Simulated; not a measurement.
**Cu₃N: density, localisation and related maps**

Input file:

```
crystal:
  lattice:
    - [3.807, 0.0, 0.0]
    - [0.0, 3.807, 0.0]
    - [0.0, 0.0, 3.807]
  atoms:
    - { symbol: Cu, position: [0.0, 0.0, 0.5] }
    - { symbol: Cu, position: [0.0, 0.5, 0.0] }
    - { symbol: Cu, position: [0.5, 0.0, 0.0] }
    - { symbol: "N", position: [0.0, 0.0, 0.0] }
hamiltonian:
  xc: hse06
  pseudopotentials: { kind: paw }
kpoints:
  mp_grid: { grid: [4, 4, 4] }
  band_path:
    path:
      - [[0.0, 0.0, 0.0], [0.0, 0.5, 0.0], [0.5, 0.5, 0.0], [0.0, 0.0, 0.0], [0.5, 0.5, 0.5], [0.0, 0.5, 0.0]]
      - [[0.5, 0.5, 0.0], [0.5, 0.5, 0.5]]
    npoints: 4
scf:
  occupations: { method: fermi_dirac, width: 0.05 }
  n_extra_bands: 10
output:
  forces: true
  stress: true
  eigenvalues: true
  fatbands: false
  write_density: true
  write_potential: true
  elf: true
  volumetric_format: npy
```

Launched as:

```sh
dft run input.yaml --threads 2 --pin off --max-ram 5632MiB --backend cpu --events-out ev --progress --plain --runs-dir out
```

Below, planes, directions and counts refer to the conventional cell (a = 3.81 Å, b = 3.81 Å, c = 3.81 Å, α = 90.00°, β = 90.00°, γ = 90.00°).

Space group Pm-3m.

The calculation used Kohn-Sham DFT of a periodic cell, HSE06, built-in PAW.

The density is the valence pseudo-density of a PAW calculation; it isn't the true density close to the nuclei.

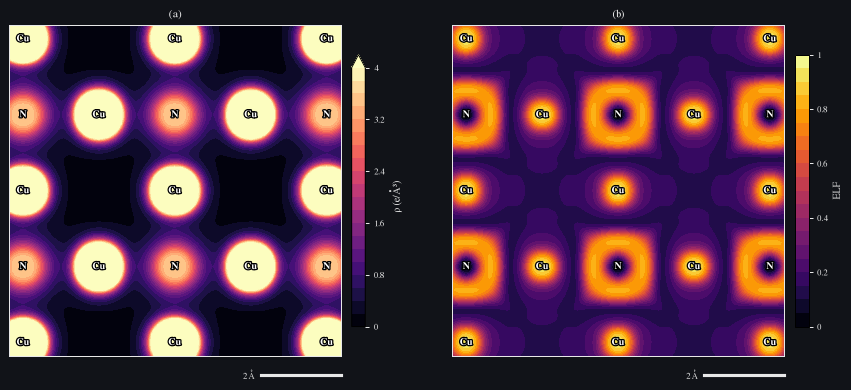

Figure 1. (a) valence charge density (pseudo); (b) ELF on the (100) plane of the conventional cell.

**Interpret the plot.**

- The plane passes through Cu and N nuclei.
- Cu–N (1.90 Å): ρ is about 0.79 e/Å³ halfway; the ELF peaks at about 0.80 in the valence shell of N, 0.6 Å from its nucleus, and is about 0.30 at the midpoint.
- Between the atoms the lowest density in this plane is 0.04 e/Å³.
- The features right at Cu lie inside the PAW spheres, where the map follows smoothed inner orbitals and isn't to be read closely.

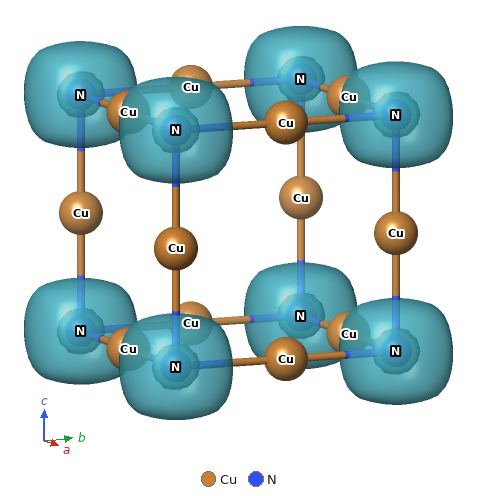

Figure 2. Isosurface of the ELF at 0.55 (cyan), seen slightly off an axis. Only the valence region is drawn (cores and ρ < 0.01 e/Å³ removed). Sticks mark near contacts.

**Describe the localisation domains.**

At this value the surface marks out one region wrapped around N (its valence shell), counted in one cell of 4 atoms. Any copies at cell faces, edges or corners count once.

**Does the calculation give a band gap?**

It is gapped, with a Kohn–Sham gap of 0.94 eV at the computed k-points (the band edges may lie off the mesh, which would make the gap smaller).

Cost: the HSE06 band structure behind this (4 atoms in its input) needed 7.8 min (wall time) on 2 threads of Intel Xeon at 2.5 GHz (Skylake/Cascade Lake), with a peak memory of 0.87 GiB. The host was shared, and the program was a development build.
